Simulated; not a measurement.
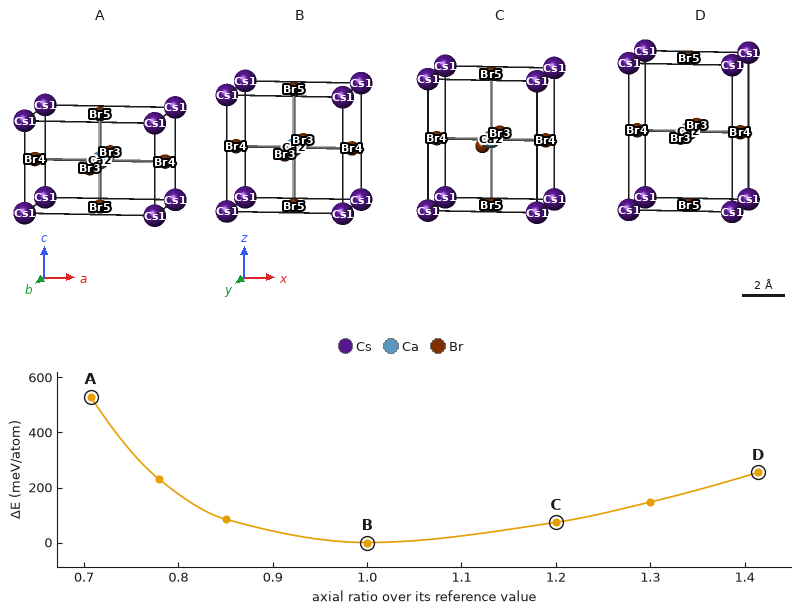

A crystal of CsCaBr3 (Pm-3m): the ratio of the cell's length along z to its lengths across, counted as 1 for the reference, is changed at fixed volume (a tetragonal or Bain path), with the atoms kept at their fractional coordinates. x, y and z are the Cartesian axes of the input. The lettered frames are marked on the plot. The picture is a ball-and-stick view of the cell of the calculation, seen along the b axis, with a slight tilt.

Level of theory: DFT LDA, scalar-relativistic, plane waves, PAW. Set-up: plane-wave cutoff 420 eV; k-point mesh 6 × 6 × 6; occupations gaussian; smearing width 0.05 eV; no spin polarisation. Energies (free energies at the smearing named) are counted from the cell as listed in its source, which wasn't relaxed.

Q: What does the scan show?

A: Of the computed points the lowest is at the relative ratio 1.00, 0 meV/atom. The unrelaxed reference is under a pressure of −2.1 GPa. The distortion takes the space group from Pm-3m to P4/mmm. At the relative ratio 1.414 the cell of the drawing goes a 5.709 → 5.086 Å, b 5.709 → 5.086 Å, c 5.709 → 7.192 Å.

Time and hardware: 7 of the runs behind this (LDA single point; inputs of 5 atoms) needed 5.2 to 11 s of wall time each (median 9.8 s), on one thread (processor not recorded). The program was a development build.
